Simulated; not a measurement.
The calculation's input:

```
crystal:
  lattice:
    - [4.6750073824, 0.0, 0.0]
    - [0.0, 4.6750073824, 0.0]
    - [0.0, 0.0, 7.5080712899]
  atoms:
    - { symbol: "Y", position: [0.0, 0.0, 0.0] }
    - { symbol: In, position: [0.0, 0.5, 0.3009836285] }
    - { symbol: In, position: [0.0, 0.5, 0.6990163715] }
    - { symbol: In, position: [0.5, 0.0, 0.3009836285] }
    - { symbol: In, position: [0.5, 0.0, 0.6990163715] }
    - { symbol: In, position: [0.5, 0.5, 0.0] }
    - { symbol: Rh, position: [0.0, 0.0, 0.5] }
basis:
  ecutwfc: 420
kpoints:
  mp_grid: { grid: [8, 8, 6] }
hamiltonian:
  xc: pbesol
scf:
  occupations: { method: gaussian, width: 0.1 }
output:
  forces: true
  stress: true
  eigenvalues: true
  write_density: true
  write_potential: true
  elf: true
  volumetric_format: npy
relax:
  adjacent_minimum: "off"
  f_tol: 0.005
  max_steps: 50
  cell: { stress_tol: 0.05 }
```

Launched as:

```sh
dft run input.yaml --threads 2 --pin off --max-ram 5120MiB --backend cpu --events-out ev --progress --plain --runs-dir out
```

Below, planes, directions and counts refer to the conventional cell (a = 4.59 Å, b = 4.59 Å, c = 7.38 Å, α = 90.00°, β = 90.00°, γ = 90.00°).

The fields are those of the relaxed geometry.

Space group P4/mmm; a structure from a database of computed crystals, not necessarily the ambient phase; computed without spin polarisation.

Theory: DFT PBEsol, scalar-relativistic, plane waves, PAW.

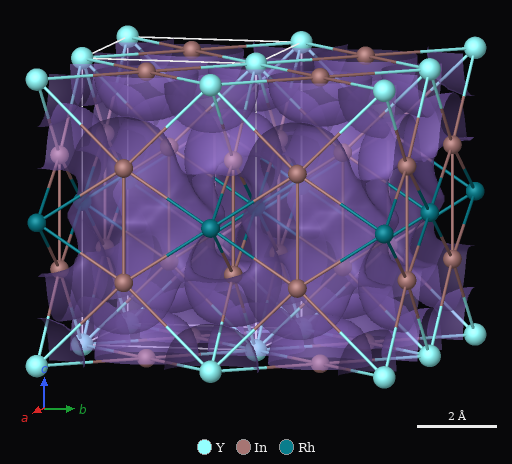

YIn5Rh. Isosurface of the valence charge density (pseudo) at 0.2 e/Å³ (purple), seen slightly off an axis. Sticks mark near contacts.

The density is the valence pseudo-density of a PAW calculation; it isn't the true density close to the nuclei.

How is the density connected at this value?

Answer. At this value the density is joined into sheets; it holds about 90 % of the electrons treated as valence (semicore included). It bridges the shortest In–Rh (2.73 Å) and In–In (2.95 Å) contacts, where the density stays above the isovalue. It is pinched off along the shortest Y–In (3.19 Å) and Y–In (3.25 Å) contacts. On the grid the lowest density along these lines, outside the cores, is 0.33 e/Å³ (In–Rh, 2.73 Å), 0.23 e/Å³ (In–In, 2.95 Å), 0.15 e/Å³ (Y–In, 3.19 Å) and 0.14 e/Å³ (Y–In, 3.25 Å).

The PBEsol cell relaxation behind this (7 atoms in its input) needed 1.7 min of wall time on 2 threads of Arm Neoverse V1, with a peak memory of 0.74 GiB. The host was shared with other jobs. The program was a development build.
